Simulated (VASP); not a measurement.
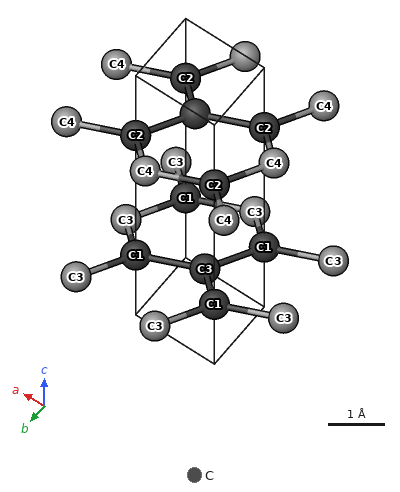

Figure 1. The input geometry (ball-and-stick view of the cell of the calculation, seen at an oblique angle; neighbours outside the cell are drawn fainter; atoms are numbered from 1 in the order of the input). An atom can appear more than once, as a periodic image. Near neighbours in the periodic cell (some may lie outside the picture): C has 3 C at 1.35 Å.

# Electronic-structure run, with input and output: C

C (P6₃/mmc, 4 atoms in the cell), computed with Kohn-Sham DFT of a periodic cell, PBE with D3(BJ), VASP PAW PBE potentials, recommended, no spin polarisation (VASP 6.6.1).

The structure derives from a Materials Project entry.

## OSZICAR
```
N       E                     dE             d eps       ncg     rms          rms(c)
DAV:   1    -0.595546892428E+01   -0.59555E+01   -0.45161E+03  2848   0.451E+02
DAV:   2    -0.351372953709E+02   -0.29182E+02   -0.27761E+02  3688   0.119E+02
DAV:   3    -0.356190188917E+02   -0.48172E+00   -0.48158E+00  2976   0.130E+01
DAV:   4    -0.356203798595E+02   -0.13610E-02   -0.13609E-02  3536   0.784E-01
DAV:   5    -0.356203885131E+02   -0.86536E-05   -0.86527E-05  2888   0.535E-02    0.985E+00
DAV:   6    -0.343014737255E+02    0.13189E+01   -0.70757E-01  3216   0.566E+00    0.563E+00
DAV:   7    -0.338056078961E+02    0.49587E+00   -0.94889E-01  3280   0.669E+00    0.975E-01
DAV:   8    -0.338079874980E+02   -0.23796E-02   -0.43539E-02  3032   0.122E+00    0.948E-02
DAV:   9    -0.338080140645E+02   -0.26566E-04   -0.18961E-04  3416   0.103E-01    0.464E-02
DAV:  10    -0.338080827754E+02   -0.68711E-04   -0.44347E-05  3112   0.480E-02    0.135E-02
DAV:  11    -0.338080900112E+02   -0.72358E-05   -0.37894E-06  3304   0.158E-02    0.326E-03
DAV:  12    -0.338080903538E+02   -0.34262E-06   -0.40928E-07  3128   0.472E-03    0.225E-03
DAV:  13    -0.338080901487E+02    0.20513E-06   -0.26306E-08  1712   0.117E-03    0.822E-04
DAV:  14    -0.338080899692E+02    0.17951E-06   -0.51431E-09  1520   0.524E-04    0.920E-05
DAV:  15    -0.338080899638E+02    0.53701E-08   -0.35138E-10  1416   0.139E-04
   1 F= -.34586164E+02 E0= -.34586129E+02  d E =-.685610E-04
       N       E                     dE             ncg
DAV:   1     0.213279560040E+04   -0.22472E+05     2936
DAV:   2    -0.229096046844E+03   -0.23619E+04     3608
DAV:   3    -0.272804815549E+03   -0.43709E+02     3008
DAV:   4    -0.272925591167E+03   -0.12078E+00     3528
DAV:   5    -0.272926609008E+03   -0.10178E-02     2936
DAV:   6    -0.272926623744E+03   -0.14736E-04     3440
DAV:   7    -0.272926623989E+03   -0.24487E-06     2440
DAV:   8    -0.272926623999E+03   -0.10112E-07     2616
       N       E                     dE             ncg
DAV:   1     0.901261523864E+04   -0.25219E+05     1944
DAV:   2     0.761368030117E+04   -0.13989E+04     2400
DAV:   3     0.759429114109E+04   -0.19389E+02     2064
DAV:   4     0.759423907574E+04   -0.52065E-01     2368
DAV:   5     0.759423873452E+04   -0.34123E-03     1976
DAV:   6     0.759423873088E+04   -0.36347E-05     2272
DAV:   7     0.759423873083E+04   -0.55559E-07     1632
```

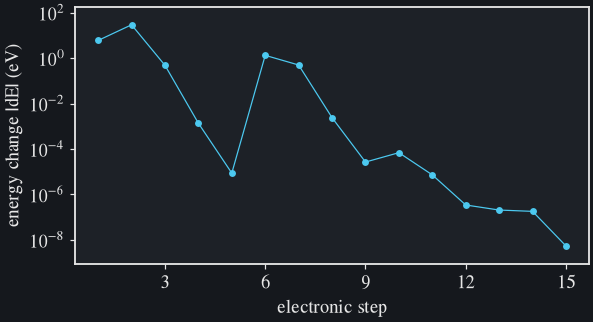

Figure 2. Convergence of the self-consistent field: energy change |dE| against the electronic step. It takes 15 electronic steps. The density is held fixed in the first few steps, and dE rises again when its update begins.

## Parts of OUTCAR
```
PREC = Accurate
   ENCUT = 200
   EDIFF = 1E-7
   ISMEAR = 0
   LREAL = False
   LASPH = True
   NELM = 100
   ISIF = 2
   GGA = PE
   IVDW = 12
 IVDW          = 12
 VDW_S6        =  1.00000000  s6, scaling of the dipole-dipole dispersion
 VDW_S8        =  0.78750002  s8, scaling of the dipole-quadrupole dispersion
 VDW_A1        =  0.42890000  a1, scaling of the critical radii
 VDW_A2        =  4.44070005  a2, offset of the critical radii
 VDW_RADIUS    = 50.20216178  two-body interaction cutoff (in Angstroms)
 VDW_CNRADIUS  = 21.16708996  CN, coordination number cutoff (in Angstroms)

 ion  position               nearest neighbor table
   1  0.000  0.000  0.250-   3 1.35   3 1.35   3 1.35
   2  0.000  0.000  0.750-   4 1.35   4 1.35   4 1.35
   3  0.333  0.667  0.250-   1 1.35   1 1.35   1 1.35
   4  0.667  0.333  0.750-   2 1.35   2 1.35   2 1.35

  LATTYP: Found a hexagonal cell.
 ALAT       =     2.3413766246
 C/A-ratio  =     2.0986990569

  Lattice vectors:

 A1 = (   2.3413766246,   0.0000000000,   0.0000000000)
 A2 = (  -1.1706883123,   2.0276916370,   0.0000000000)
 A3 = (   0.0000000000,   0.0000000000,   4.9138449140)

Analysis of symmetry for initial positions (statically):
=====================================================================
 Subroutine PRICEL returns:
 Original cell was already a primitive cell.

 Routine SETGRP: Setting up the symmetry group for a
 hexagonal supercell.

 Subroutine GETGRP returns: Found 24 space group operations
 (whereof 12 operations were pure point group operations)
 out of a pool of 24 trial point group operations.

The static configuration has the point symmetry D_3d.
 The point group associated with its full space group is D_6h.

Analysis of symmetry for dynamics (positions and initial velocities):
=====================================================================
 Subroutine PRICEL returns:
 Original cell was already a primitive cell.

 Routine SETGRP: Setting up the symmetry group for a
 hexagonal supercell.

 Subroutine GETGRP returns: Found 24 space group operations
 (whereof 12 operations were pure point group operations)
 out of a pool of 24 trial point group operations.

The dynamic configuration has the point symmetry D_3d.
 The point group associated with its full space group is D_6h.

 Subroutine INISYM returns: Found 24 space group operations
 (whereof 12 operations are pure point group operations),
 and found     1 'primitive' translations

----------------------------------------------------------------------------------------

                                     Primitive cell

  volume of cell :      23.3289

  direct lattice vectors                    reciprocal lattice vectors
     2.341376625  0.000000000  0.000000000     0.427099164  0.246585818  0.000000000
    -1.170688312  2.027691637  0.000000000     0.000000000  0.493171635  0.000000000
     0.000000000  0.000000000  4.913844914     0.000000000  0.000000000  0.203506626

  length of vectors
     2.341376625  2.341376625  4.913844914     0.493171635  0.493171635  0.203506626

  position of ions in fractional coordinates (direct lattice)
     0.000000000  0.000000000  0.250000000
     0.000000000  0.000000000  0.750000000
     0.333333330  0.666666670  0.250000000
     0.666666670  0.333333330  0.750000000

  ion indices of the primitive-cell ions
   primitive index   ion index
                 1           1
                 2           2
                 3           3
                 4           4

----------------------------------------------------------------------------------------

 KPOINTS: regular mesh

Automatic generation of k-mesh.
 Grid dimensions read from file:
 generate k-points for:   15   15    4

 Generating k-lattice:

  Cartesian coordinates                     Fractional coordinates (reciprocal lattice)
     0.028473278  0.016439055  0.000000000     0.066666667  0.000000000  0.000000000
     0.000000000  0.032878109  0.000000000     0.000000000  0.066666667  0.000000000
     0.000000000  0.000000000  0.050876657     0.000000000  0.000000000  0.250000000

  Length of vectors
     0.032878109  0.032878109  0.050876657

  Shift w.r.t. Gamma in fractional coordinates (k-lattice)
     0.000000000  0.000000000  0.000000000

 Subroutine IBZKPT returns following result:
 ===========================================

 Found     81 irreducible k-points:

 Following reciprocal coordinates:
            Coordinates               Weight
  0.000000  0.000000  0.000000      1.000000
  0.066667 -0.000000  0.000000      6.000000
  0.133333 -0.000000  0.000000      6.000000
  0.200000 -0.000000  0.000000      6.000000
  0.266667 -0.000000  0.000000      6.000000
  0.333333 -0.000000  0.000000      6.000000
  0.400000 -0.000000  0.000000      6.000000
  0.466667 -0.000000  0.000000      6.000000
  0.066667  0.066667  0.000000      6.000000
  0.133333  0.066667  0.000000     12.000000
  0.200000  0.066667  0.000000     12.000000
  0.266667  0.066667  0.000000     12.000000
  0.333333  0.066667  0.000000     12.000000
  0.400000  0.066667  0.000000     12.000000
  0.466667  0.066667  0.000000      6.000000
  0.133333  0.133333  0.000000      6.000000
  0.200000  0.133333  0.000000     12.000000
  0.266667  0.133333  0.000000     12.000000
  0.333333  0.133333  0.000000     12.000000
  0.400000  0.133333  0.000000     12.000000
  0.200000  0.200000  0.000000      6.000000
  0.266667  0.200000  0.000000     12.000000
  0.333333  0.200000  0.000000     12.000000
  0.400000  0.200000  0.000000      6.000000
 [... further k-points ...]
   k-points           NKPTS =     81   k-points in BZ     NKDIM =     81   number of bands    NBANDS=     16
   number of dos      NEDOS =    301   number of ions     NIONS =      4
   total plane-waves  NPLWV =   3456
   dimension x,y,z NGX =    12 NGY =   12 NGZ =   24
   dimension x,y,z NGXF=    24 NGYF=   24 NGZF=   48
   ions per type =               4
   NGX,Y,Z   is equivalent  to a cutoff of   8.52,  8.52,  8.12 a.u.
   NGXF,Y,Z  is equivalent  to a cutoff of  17.04, 17.04, 16.24 a.u.
 SYSTEM =  unknown system
   PREC   = accura    normal or accurate (medium, high low for compatibility)
   ISTART =      0    job   : 0-new  1-cont  2-samecut
   ICHARG =      2    charge: 1-file 2-atom 10-const
   ISPIN  =      1    spin polarized calculation?
   LNONCOLLINEAR =      F non collinear calculations
   LSORBIT =      F    spin-orbit coupling
   LASPH  =      T    aspherical Exc in radial PAW
   ENCUT  =  200.0 eV  14.70 Ry    3.83 a.u.   2.70  2.70  5.67*2*pi/ulx,y,z
   NELM   =    100;   NELMIN=  2; NELMDL= -5     # of ELM steps
   EDIFF  = 0.1E-06   stopping-criterion for ELM
   LREAL  =      F    real-space projection
   EDIFFG = 0.1E-05   stopping-criterion for IOM
   NSW    =      0    number of steps for IOM
   IBRION =     -1    ionic relax: 0-MD 1-quasi-New 2-CG
   NFREE  =      0    steps in history (QN), initial steepest desc. (CG)
   ISIF   =      2    stress and relaxation
   ISYM   =      2    0-nonsym 1-usesym 2-fastsym
   POTIM  = 0.5000    time-step for ionic-motion
   TEBEG  =    0.0;   TEEND  =   0.0 temperature during run
   PSTRESS=    0.0 pullay stress
   NELECT =      16.0000    total number of electrons
   NUPDOWN=      -1.0000    fix difference up-down
   EMIN   =  10.00;   EMAX   =-10.00  energy-range for DOS
   EFERMI =   0.00;   METHOD = LEGACY
   ISMEAR =     0;   SIGMA  =   0.02  broadening in eV -4-tet -1-fermi 0-gaus
   EFERMI_NEDOS =   21; number of points for ismear=-14 and -15
   IALGO  =     38    algorithm
   IMIX   =      4    mixing-type and parameters
     AMIX     =   0.40;   BMIX     =  1.00
     AMIX_MAG =   1.60;   BMIX_MAG =  1.00
  volume/ion in A,a.u.               =       5.83        39.36
  Fermi-wavevector in a.u.,A,eV,Ry     =   1.443721  2.728237 28.359037  2.084330
  Thomas-Fermi vector in A             =   2.562097
   LORBIT       =      0    0 simple, 1 ext, 2 COOP (PROOUT), +10 PAW based schemes
   GGA     = PE    functional components
   LHFCALC =     F    Hartree Fock is set to
   AEXX    =    0.0000 exact exchange contribution
   IVDW    =    12    specifies the selected vdW correction
   LEPSILON=     F    determine dielectric tensor
   LRPA    =     F    only Hartree local field effects (RPA)
 non-spin polarized calculation
 Gauss-broadening in eV      SIGMA  =   0.02
  energy-cutoff  :      200.00
  volume of cell :       23.33
 maximum number of plane-waves:       157
 NGX is ok and might be reduce to    12
   NGX =  5   NGY =  5   NGZ = 11

 number of electron      16.0000011 magnetization

 Free energy of the ion-electron system (eV)
  ---------------------------------------------------
  ext. energy  EPLUGINS =         0.00000000
  ---------------------------------------------------
  free energy    TOTEN  =       -33.80808996 eV

  energy without entropy =      -33.80802140  energy(sigma->0) =      -33.80805568

 E-fermi :   9.4653     XC(G=0): -12.8633     alpha+bet :-17.1844

 val. band max:        9.4591680229   @ k =   0.2667   0.2667   0.0000
 cond. band min:       9.6031790038   @ k =   0.3333   0.3333   0.5000
 fundamental gap:      0.1440109810
 Fermi energy:         9.4652594265

 k-point     1 :       0.0000    0.0000    0.0000
  band No.  band energies     occupation
      1     -13.0610      2.00000
      2     -10.9806      2.00000
      3      -2.5099      2.00000
      4       5.2628      2.00000
      5       6.5290      2.00000
      6       6.5290      2.00000
      7       6.9604      2.00000
      8       6.9604      2.00000
      9      17.9182      0.00000
     10      18.6493      0.00000
     11      18.6493      0.00000
     12      19.4989      0.00000
     13      19.4989      0.00000
     14      22.5952      0.00000
     15      23.9349      0.00000
     16      24.4761      0.00000

 k-point     2 :       0.0667   -0.0000    0.0000
  band No.  band energies     occupation
      1     -12.9421      2.00000
      2     -10.8709      2.00000
      3      -2.3663      2.00000
      4       5.3705      2.00000
      5       5.9085      2.00000
      6       6.1017      2.00000
      7       6.3428      2.00000
      8       6.6065      2.00000
      9      18.0061      0.00000
     10      18.6407      0.00000
     11      19.1766      0.00000
     12      19.5696      0.00000
     13      20.0072      0.00000
     14      21.6841      0.00000
     15      23.8778      0.00000
     16      24.1949      0.00000

 k-point     3 :       0.1333   -0.0000    0.0000
  band No.  band energies     occupation
      1     -12.5886      2.00000
      2     -10.5388      2.00000
      3      -1.9139      2.00000
      4       4.5244      2.00000
      5       5.1287      2.00000
      6       5.3723      2.00000
      7       5.5667      2.00000
      8       5.9769      2.00000
      9      18.2123      0.00000
     10      18.5609      0.00000
     11      19.6917      0.00000
     12      20.2655      0.00000
     13      20.6690      0.00000
     14      21.4043      0.00000
     15      22.7105      0.00000
     16      24.9512      0.00000

 k-point     4 :       0.2000   -0.0000    0.0000
  band No.  band energies     occupation
      1     -11.9906      2.00000
      2      -9.9861      2.00000
      3      -1.1586      2.00000
      4       2.7896      2.00000
      5       3.5050      2.00000
      6       4.5480      2.00000
      7       5.1944      2.00000
      8       6.2357      2.00000
      9      17.9941      0.00000
     10      18.3372      0.00000
     11      18.8915      0.00000
     12      19.8974      0.00000
     13      21.1007      0.00000
     14      22.8714      0.00000
     15      23.6769      0.00000
     16      26.0554      0.00000

 k-point     5 :       0.2667   -0.0000    0.0000
  band No.  band energies     occupation
      1     -11.1564      2.00000
      2      -9.2151      2.00000
      3      -0.1375      2.00000
      4       0.6552      2.00000
      5       1.6129      2.00000
      6       3.7311      2.00000
      7       4.4146      2.00000
      8       7.0021      2.00000
      9      15.8078      0.00000
     10      17.5463      0.00000
     11      19.2813      0.00000
     12      19.3282      0.00000
     13      20.2333      0.00000
     14      25.5182      0.00000
     15      26.2841      0.00000
     16      26.9510      0.00000

 [... the levels of 18 k-points are left out ...]

 k-point    24 :       0.4000    0.2000    0.0000
  band No.  band energies     occupation
      1      -6.0409      2.00000
      2      -5.5257      2.00000
      3      -4.2716      2.00000
      4      -4.0320      2.00000
      5      -0.7081      2.00000
      6       0.3221      2.00000
      7       5.5311      2.00000
      8       7.5503      2.00000
      9      11.4329      0.00000
     10      12.7905      0.00000
     11      20.8415      0.00000
     12      23.6338      0.00000
     13      23.6584      0.00000
     14      24.4006      0.00000
     15      24.4950      0.00000
     16      25.9771      0.00000

 [... further k-points ...]

------------------------ aborting loop because EDIFF is reached ----------------------------------------

 Edisp (eV)   -0.77807

 E8    (eV) :    -0.2249

  FORCE on cell =-STRESS in cart. coord.  units (eV):
  Direction    XX          YY          ZZ          XY          YZ          ZX
  --------------------------------------------------------------------------------------
  -------------------------------------------------------------------------------------
  Total      -1.09828    -1.09828    -5.85967    -0.00000     0.00000     0.00000
  in kB     -75.42711   -75.42711  -402.42884    -0.00000     0.00000     0.00000
  external pressure =     -184.43 kB  Pullay stress =        0.00 kB

 VOLUME and BASIS-vectors are now :
 -----------------------------------------------------------------------------
  energy-cutoff  :      200.00
  volume of cell :       23.33
      direct lattice vectors                 reciprocal lattice vectors
     2.341376625  0.000000000  0.000000000     0.427099164  0.246585818  0.000000000
    -1.170688312  2.027691637  0.000000000     0.000000000  0.493171635  0.000000000
     0.000000000  0.000000000  4.913844914     0.000000000  0.000000000  0.203506626

 POSITION                                       TOTAL-FORCE (eV/Angst)
 -----------------------------------------------------------------------------------
      0.00000      0.00000      1.22846        -0.000000     -0.000000      0.000000
      0.00000      0.00000      3.68538         0.000000      0.000000     -0.000000
     -0.00000      1.35179      1.22846         0.000000      0.000000      0.000000
      1.17069      0.67590      3.68538        -0.000000     -0.000000     -0.000000
 -----------------------------------------------------------------------------------
    total drift:                                0.000000     -0.000000      0.000000

  FREE ENERGIE OF THE ION-ELECTRON SYSTEM (eV)
  ---------------------------------------------------
  free  energy   TOTEN  =       -34.5861637683 eV

  energy  without entropy=      -34.5860952073  energy(sigma->0) =      -34.58612949
```

## CONTCAR
```
C
   1.00000000000000
     2.3413766246000001    0.0000000000000000    0.0000000000000000
    -1.1706883123000000    2.0276916370000002    0.0000000000000000
     0.0000000000000000    0.0000000000000000    4.9138449140000002
  C
     4
Direct
     0.0000000000000000    0.0000000000000000    0.2500000000000000
     0.0000000000000000    0.0000000000000000    0.7500000000000000
     0.3333333300000021    0.6666666699999979    0.2500000000000000
     0.6666666699999979    0.3333333300000021    0.7500000000000000

  0.00000000E+00  0.00000000E+00  0.00000000E+00
  0.00000000E+00  0.00000000E+00  0.00000000E+00
  0.00000000E+00  0.00000000E+00  0.00000000E+00
  0.00000000E+00  0.00000000E+00  0.00000000E+00
```

The run was set up as follows.

## INCAR
```
PREC     = Accurate       # precision mode
ENCUT    = 200            # plane-wave cutoff, eV
EDIFF    = 1E-7           # SCF threshold, eV
ISMEAR   = 0              # smearing method
SIGMA    = 0.02           # smearing width, eV
LREAL    = False          # projectors in reciprocal space
LASPH    = True           # aspherical terms in the spheres
NELM     = 100            # most SCF steps
ALGO     = Normal         # electronic algorithm
ISIF     = 2              # what is computed and relaxed
LWAVE    = False          # write WAVECAR
LCHARG   = False          # write CHGCAR
GGA      = PE             # functional
IVDW     = 12             # dispersion correction
NBANDS   = 16             # bands
```

## KPOINTS
```
regular mesh
0
Gamma
  15 15 4
```

## KPOINTS_OPT
```
path GMKGALHA,LM,KH
15
line-mode
reciprocal
 0.0000000000  0.0000000000  0.0000000000  G
 0.5000000000  0.0000000000  0.0000000000  M

 0.5000000000  0.0000000000  0.0000000000  M
 0.3333333333  0.3333333333  0.0000000000  K

 0.3333333333  0.3333333333  0.0000000000  K
 0.0000000000  0.0000000000  0.0000000000  G

 0.0000000000  0.0000000000  0.0000000000  G
 0.0000000000  0.0000000000  0.5000000000  A

 0.0000000000  0.0000000000  0.5000000000  A
 0.5000000000  0.0000000000  0.5000000000  L

 0.5000000000  0.0000000000  0.5000000000  L
 0.3333333333  0.3333333333  0.5000000000  H

 0.3333333333  0.3333333333  0.5000000000  H
 0.0000000000  0.0000000000  0.5000000000  A

 0.5000000000  0.0000000000  0.5000000000  L
 0.5000000000  0.0000000000  0.0000000000  M

 0.3333333333  0.3333333333  0.0000000000  K
 0.3333333333  0.3333333333  0.5000000000  H
```

## POSCAR
```
C                                       
1.0
    2.3413766246      0.0000000000      0.0000000000
   -1.1706883123      2.0276916370      0.0000000000
    0.0000000000     -0.0000000000      4.9138449140
  C             
     4
Direct
     0.0000000000000000    0.0000000000000000    0.2500000000000000
     0.0000000000000000    0.0000000000000000    0.7500000000000000
     0.3333333300000021    0.6666666699999979    0.2500000000000000
     0.6666666699999979    0.3333333300000021    0.7500000000000000
```

Launch command:
```bash
cat potpaw_PBE.64/C/POTCAR > POTCAR
mpirun -np 1 vasp_std > vasp.out
```

## Key numbers

| quantity | value |
| --- | --- |
| outcome | converged |
| space group (tolerance 0.01 Å) | P6₃/mmc (194) |
| electrons treated | 16 |
| free energy | −34.5862 eV |
| dispersion energy | −0.7781 eV |
| gap on the k-point mesh | none (metallic) |
| gap on the band path | 0.00 eV |
| pressure | −18.44 GPa |
| largest force (length of the vector) | under 0.001 eV/Å |
| hardware | 1 thread of Intel Xeon (Sapphire Rapids), 360 GiB of memory available, shared host |
| wall time | 9.2 s |
| peak memory | 0.12 GiB |
